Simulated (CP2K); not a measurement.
System: MoS₂, space group R-3m (No. 166).

Starting cell:
```
Mo S
1.0
     6.38318    0.00000    0.00000
     5.59554    3.07162    0.00000
     5.59554    1.43483    2.71591
Mo S
1 2
Direct
  0.00000 0.00000 0.00000
  0.25000 0.25000 0.25000
  0.75000 0.75000 0.75000
```

Method: DFT in Gaussian orbitals with a plane-wave density, no spin polarisation; energies at scaled volumes of the given cell, shape and fractions fixed, counted from the fit's minimum, third-order Birch-Murnaghan fit (CP2K 2026.2). Level: PBEsol.

- k mesh: 10×10×10
- occupations: Fermi–Dirac
- smearing width: 0.05 eV
- potentials: GTH PBE with UZH TZVP basis
- density cutoff: 6123 eV
- program settings: ngrids 4, basis sets Mo TZVP-MOLOPT-PBE-GTH-q14, basis sets S TZVP-MOLOPT-PBE-GTH-q6, cutoff ry 450 Ry, rel cutoff ry 60 Ry

What does the calculation give for the energy and pressure against volume? The volume takes the values 16.685, 17.040, 17.395, 17.750, 18.105, 18.460, 18.815 Å³/atom.

A third-order Birch–Murnaghan fit gives V0 = 18.34 Å³/atom, B0 = 144 GPa and B′ = 4.3. The energy is 80.18 meV/atom at volume 16.685 Å³/atom and 5.18 meV/atom at 18.815 Å³/atom; the lowest computed point is at volume 18.460 Å³/atom (0.32 meV/atom), in a single well. The pressure falls from 16.84 GPa at volume 16.685 Å³/atom to −3.45 GPa at 18.815 Å³/atom, and changes sign near 18.35 Å³/atom.

```csv
volume (Å³/atom),energy (meV/atom),pressure (GPa)
16.685,80.18,16.84
17.040,47.74,12.52
17.395,24.40,8.63
17.750,9.24,5.12
18.105,1.46,1.96
18.460,0.32,-0.89
18.815,5.18,-3.45
```

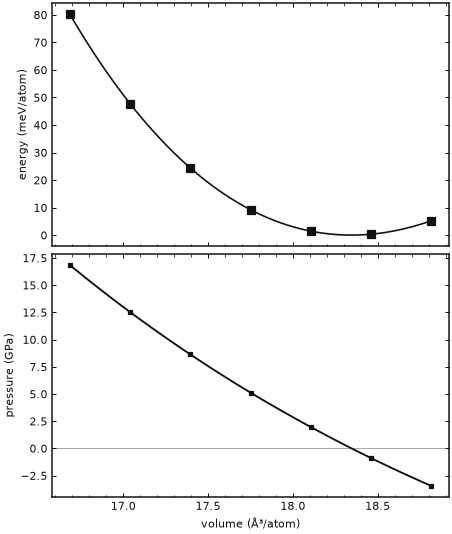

Limits of the calculation: the atomic fractions, and in a volume scan the shape, are frozen while scaling, which makes layered, chain and framework solids too stiff.

Timing: the PBEsol equation of state behind this (3 atoms in its input) took 11 min of wall time on one thread of Arm Neoverse V2. The host was shared with other jobs.
